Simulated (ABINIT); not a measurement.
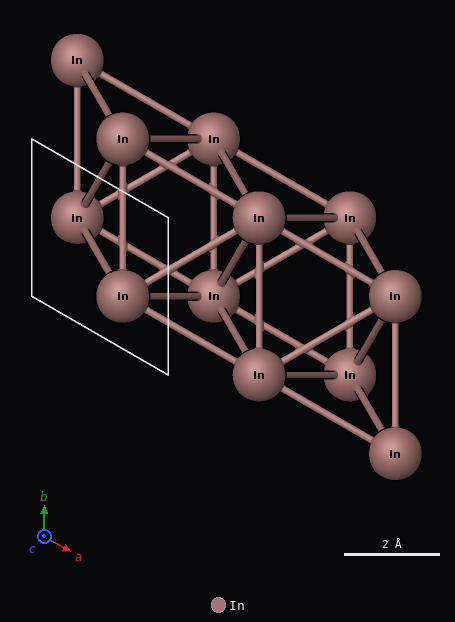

Figure 1. The structure (ball-and-stick view of the cell of the calculation, repeated 3 × 2 × 1, along the c axis). An atom can appear more than once, as a periodic image.

## In: single-point calculation

System: In (2 atoms in the cell).
Method: Kohn-Sham DFT of a periodic cell, PBE, PseudoDojo NC SR PBE v0.5 stringent, no spin polarisation (ABINIT 10.8.3).

The structure derives from a Materials Project entry.

Output
```
.Version 10.8.3 of ABINIT
 Symmetries : space group P6_3/m m c (#194); Bravais hP (primitive hexag.)
================================================================================
 Values of the parameters that define the memory need of the present run
     intxc =       0    ionmov =       0      iscf =       7    lmnmax =       6
     lnmax =       6     mgfft =      64  mpssoang =       3    mqgrid =    3001
     natom =       2  nloc_mem =       1    nspden =       1   nspinor =       1
    nsppol =       1      nsym =      24    n1xccc =    2501    ntypat =       1
    occopt =       3   xclevel =       2
       mpw =        2239          nfft =      102400          nkpt =           1
================================================================================
================================================================================

--------------------------------------------------------------------------------
------------- Echo of variables that govern the present computation ------------
--------------------------------------------------------------------------------
 -outvars: echo values of preprocessed input variables --------
            acell      1.8897261259E+00  1.8897261259E+00  1.8897261259E+00 Bohr
              amu      1.14820000E+02
             ecut      4.10000000E+01 Hartree
              ixc          11
         kptrlatt        1    0    0      0    1    0      0    0    1
          kptrlen      6.30315274E+00
            natom           2
            nband          26
            ngfft          40      40      64
             nkpt           1
            nstep         100
             nsym          24
           ntypat           1
           occopt           3
           prtden           0
        prtebands           0
           prteig           0
            prtwf           0
            rprim      3.3354847820E+00  0.0000000000E+00  0.0000000000E+00
                      -1.6677423910E+00  2.8886145552E+00  0.0000000000E+00
                       0.0000000000E+00  0.0000000000E+00  5.5091429200E+00
          spgroup         194
           tolvrs      1.00000000E-10
           tsmear      3.67493000E-03 Hartree
            typat      1  1
           xangst      1.6677423910E+00  9.6287151840E-01  4.1318571900E+00
                       3.7971711555E-17  1.9257430368E+00  1.3772857300E+00
            xcart      3.1515763676E+00  1.8195634642E+00  7.8080784805E+00
                       7.1756135371E-17  3.6391269284E+00  2.6026928268E+00
             xred      6.6666666667E-01  3.3333333333E-01  7.5000000000E-01
                       3.3333333333E-01  6.6666666667E-01  2.5000000000E-01
            znucl       49.00000

================================================================================

 chkinp: Checking input parameters for consistency.

================================================================================
== DATASET  1 ==================================================================

--- !DatasetInfo
iteration_state: {dtset: 1, }
dimensions: {natom: 2, nkpt: 1, mband: 26, nsppol: 1, nspinor: 1, nspden: 1, mpw: 2239, }
cutoff_energies: {ecut:  41.0, pawecutdg:  -1.0, }
electrons: {nelect:   4.20000000E+01, charge:   0.00000000E+00, occopt:   3.00000000E+00, tsmear:   3.67493000E-03, }
meta: {optdriver: 0, ionmov: 0, optcell: 0, iscf: 7, paral_kgb: 0, }
...

 Exchange-correlation functional for the present dataset will be:
  GGA: Perdew-Burke-Ernzerhof functional - ixc=11
  J.P.Perdew, K.Burke, M.Ernzerhof, PRL 77, 3865 (1996)

 Real(R)+Recip(G) space primitive vectors, cartesian coordinates (Bohr,Bohr^-1):
 R(1)=  6.3031527  0.0000000  0.0000000  G(1)=  0.1586508  0.0915971  0.0000000
 R(2)= -3.1515764  5.4586904  0.0000000  G(2)=  0.0000000  0.1831941  0.0000000
 R(3)=  0.0000000  0.0000000 10.4107713  G(3)=  0.0000000  0.0000000  0.0960544
 Unit cell volume ucvol=  3.5820298E+02 bohr^3
 Angles (23,13,12)=  9.00000000E+01  9.00000000E+01  1.20000000E+02 degrees

 getcut: wavevector=  0.0000  0.0000  0.0000  ngfft=  40  40  64
         ecut(hartree)=     41.000   => boxcut(ratio)=   2.13275

--- Pseudopotential description ------------------------------------------------
- pspini: atom type   1  psp file is ./In.upf
12 -101130 2 -1 1964                          pspcod,pspxc,lmax,lloc,mmax
     nproj     2     2     2

   2.83695057E+03                                ecore*ucvol(ha*bohr**3)
--------------------------------------------------------------------------------

================================================================================

--- !BeginCycle
iteration_state: {dtset: 1, }
solver: {iscf: 7, nstep: 100, nline: 4, wfoptalg: 0, }
tolerances: {tolvrs: 1.00E-10, }
...

     iter   Etot(hartree)      deltaE(h)  residm     vres2
 ETOT  1  -398.96496264253    -3.990E+02 2.589E-01 1.532E+01
 ETOT  2  -399.32863689875    -3.637E-01 3.446E-03 3.470E+00
 ETOT  3  -399.32879201941    -1.551E-04 1.608E-04 2.018E+00
 ETOT  4  -399.32930177875    -5.098E-04 2.897E-05 3.248E-02
 ETOT  5  -399.32930545878    -3.680E-06 1.810E-06 2.939E-04
 ETOT  6  -399.32930551151    -5.273E-08 2.978E-07 2.299E-06
 ETOT  7  -399.32930551178    -2.651E-10 3.289E-08 2.991E-08
 ETOT  8  -399.32930551180    -1.961E-11 6.399E-09 2.644E-09
 ETOT  9  -399.32930551179     1.353E-11 8.708E-10 1.830E-11

 At SCF step    9       vres2   =  1.83E-11 < tolvrs=  1.00E-10 =>converged.

 Cartesian components of stress tensor (hartree/bohr^3)
  sigma(1 1)=  2.60312076E-03  sigma(3 2)=  0.00000000E+00
  sigma(2 2)=  2.60312076E-03  sigma(3 1)=  0.00000000E+00
  sigma(3 3)= -1.79990122E-03  sigma(2 1)=  0.00000000E+00

--- !ResultsGS
iteration_state: {dtset: 1, }
comment   : Summary of ground state results
lattice_vectors:
- [  6.3031527,   0.0000000,   0.0000000, ]
- [ -3.1515764,   5.4586904,   0.0000000, ]
- [  0.0000000,   0.0000000,  10.4107713, ]
lattice_lengths: [   6.30315,    6.30315,   10.41077, ]
lattice_angles: [ 90.000,  90.000, 120.000, ] # degrees, (23, 13, 12)
lattice_volume:   3.5820298E+02
convergence: {deltae:  1.353E-11, res2:  1.830E-11, residm:  8.708E-10, diffor: null, }
etotal    :  -3.99329306E+02
entropy   :   0.00000000E+00
fermie    :   4.58010762E-01
cartesian_stress_tensor: # hartree/bohr^3
- [  2.60312076E-03,   0.00000000E+00,   0.00000000E+00, ]
- [  0.00000000E+00,   2.60312076E-03,   0.00000000E+00, ]
- [  0.00000000E+00,   0.00000000E+00,  -1.79990122E-03, ]
pressure_GPa:  -3.3406E+01
xred      :
- [  6.6667E-01,   3.3333E-01,   7.5000E-01, In]
- [  3.3333E-01,   6.6667E-01,   2.5000E-01, In]
cartesian_forces: # hartree/bohr
- [ -0.00000000E+00,   4.93276781E-29,  -0.00000000E+00, ]
- [ -0.00000000E+00,  -4.93276781E-29,  -0.00000000E+00, ]
force_length_stats: {min:   4.93276781E-29, max:   4.93276781E-29, mean:   4.93276781E-29, }
...

 Integrated electronic density in atomic spheres:
 ------------------------------------------------
 Atom  Sphere_radius  Integrated_density
    1        2.00000         17.83176205
    2        2.00000         17.83176205
================================================================================

 ----iterations are completed or convergence reached----

 Mean square residual over all n,k,spin=   56.235E-12; max=  87.076E-11
 reduced coordinates (array xred) for    2 atoms
       0.666666666667      0.333333333333      0.750000000000
       0.333333333333      0.666666666667      0.250000000000
 rms dE/dt=  1.5546E-28; max dE/dt=  2.6926E-28; dE/dt below (all hartree)
    1       0.000000000000     -0.000000000000      0.000000000000
    2       0.000000000000      0.000000000000      0.000000000000

 cartesian coordinates (angstrom) at end:
    1      1.66774239100000     0.96287151840000     4.13185719000000
    2      0.00000000000000     1.92574303680000     1.37728573000000

 cartesian forces (hartree/bohr) at end:
    1     -0.00000000000000     0.00000000000000    -0.00000000000000
    2     -0.00000000000000    -0.00000000000000    -0.00000000000000
 frms,max,avg= 2.8479348E-29 4.9327678E-29   0.000E+00  0.000E+00  0.000E+00 h/b

 cartesian forces (eV/Angstrom) at end:
    1     -0.00000000000000     0.00000000000000    -0.00000000000000
    2     -0.00000000000000    -0.00000000000000    -0.00000000000000
 frms,max,avg= 1.4644670E-27 2.5365312E-27   0.000E+00  0.000E+00  0.000E+00 e/A
 length scales=  1.889726125908  1.889726125908  1.889726125908 bohr
              =  1.000000000000  1.000000000000  1.000000000000 angstroms
 Fermi (or HOMO) energy (hartree) =   0.45801   Average Vxc (hartree)=  -0.39106
 Eigenvalues (hartree) for nkpt=   1  k points:
 kpt#   1, nband= 26, wtk=  1.00000, kpt=  0.0000  0.0000  0.0000 (reduced coord)
  -3.98434   -3.98433   -2.45982   -2.45982   -2.45978   -2.45978   -2.45340   -2.45317
  -0.27741   -0.27741   -0.27649   -0.27649   -0.27402   -0.27180   -0.26834   -0.26834
  -0.26198   -0.26198   -0.07634    0.10556    0.15104    0.57959    0.57959    0.64466
   0.64466    0.65127
      occupation numbers for kpt#   1
   2.00000    2.00000    2.00000    2.00000    2.00000    2.00000    2.00000    2.00000
   2.00000    2.00000    2.00000    2.00000    2.00000    2.00000    2.00000    2.00000
   2.00000    2.00000    2.00000    2.00000    2.00000    0.00000    0.00000    0.00000
   0.00000    0.00000

--- !EnergyTerms
iteration_state     : {dtset: 1, }
comment             : Components of total free energy in Hartree
kinetic             :  1.34597398683738E+02
hartree             :  1.21256392282872E+02
xc                  : -5.60865506001398E+01
Ewald energy        : -2.25955118978038E+02
psp_core            :  7.91995235721897E+00
local_psp           : -3.47480476866899E+02
non_local_psp       : -3.35809023905367E+01
internal            : -3.99329305511785E+02
'-kT*entropy'       :  6.57966779254816E-15
total_energy        : -3.99329305511785E+02
total_energy_eV     : -1.08663039716205E+04
band_energy         : -5.04968843566505E+01
...

 Cartesian components of stress tensor (hartree/bohr^3)
  sigma(1 1)=  2.60312076E-03  sigma(3 2)=  0.00000000E+00
  sigma(2 2)=  2.60312076E-03  sigma(3 1)=  0.00000000E+00
  sigma(3 3)= -1.79990122E-03  sigma(2 1)=  0.00000000E+00

-Cartesian components of stress tensor (GPa)         [Pressure= -3.3406E+01 GPa]
- sigma(1 1)=  7.65864569E+01  sigma(3 2)=  0.00000000E+00
- sigma(2 2)=  7.65864568E+01  sigma(3 1)=  0.00000000E+00
- sigma(3 3)= -5.29549222E+01  sigma(2 1)=  0.00000000E+00

== END DATASET(S) ==============================================================
================================================================================

 -outvars: echo values of variables after computation  --------
            acell      1.8897261259E+00  1.8897261259E+00  1.8897261259E+00 Bohr
           etotal     -3.9932930551E+02
            fcart     -0.0000000000E+00  4.9327678060E-29 -0.0000000000E+00
                      -0.0000000000E+00 -4.9327678060E-29 -0.0000000000E+00
            rprim      3.3354847820E+00  0.0000000000E+00  0.0000000000E+00
                      -1.6677423910E+00  2.8886145552E+00  0.0000000000E+00
                       0.0000000000E+00  0.0000000000E+00  5.5091429200E+00
           strten      2.6031207591E-03  2.6031207582E-03 -1.7999012227E-03
                       0.0000000000E+00  0.0000000000E+00  0.0000000000E+00
           xangst      1.6677423910E+00  9.6287151840E-01  4.1318571900E+00
                       3.7971711555E-17  1.9257430368E+00  1.3772857300E+00
             xred      6.6666666667E-01  3.3333333333E-01  7.5000000000E-01
                       3.3333333333E-01  6.6666666667E-01  2.5000000000E-01
 Calculation completed.
```

This output came from the following input.

The input
```
pp_dirpath "./"
pseudos "In.upf"

acell 3*1.0 Angstrom
rprim
     3.3354847820     0.0000000000     0.0000000000
    -1.6677423910     2.8886145552     0.0000000000
     0.0000000000     0.0000000000     5.5091429200
ntypat 1
znucl 49
natom 2
typat 1 1
xred
     0.6666666667     0.3333333333     0.7500000000
     0.3333333333     0.6666666667     0.2500000000

ecut 1115.666836 eV

kptopt 1
ngkpt 1 1 1
nshiftk 1
shiftk 0.0 0.0 0.0

ixc 11

nband 26
occopt 3
tsmear 0.00367493

nstep 100
tolvrs 1.0e-10

iomode 3
prtwf 0
prtden 0
prteig 0
prtebands 0
```

Command:
```bash
abinit run.abi > log 2>&1
```

Results in brief

- outcome: converged
- space group (tolerance 0.01 Å): P6₃/mmc (194)
- electrons treated: 42
- free energy: −10866.3040 eV
- Fermi energy: 12.463 eV
- gap on the k-point mesh: 11.66 eV
- pressure: −33.41 GPa
- largest force (length of the vector): under 0.001 eV/Å
- hardware: 1 thread of Arm Neoverse V1, 24 GiB of memory available, shared host
- wall time: 3.6 s
- peak memory: 0.08 GiB

Remarks

So coarse a mesh can miss the band edges, so the true gap of this method can be much smaller, or zero. The k-point mesh is coarse for a cell of this size, so the results may not be converged.
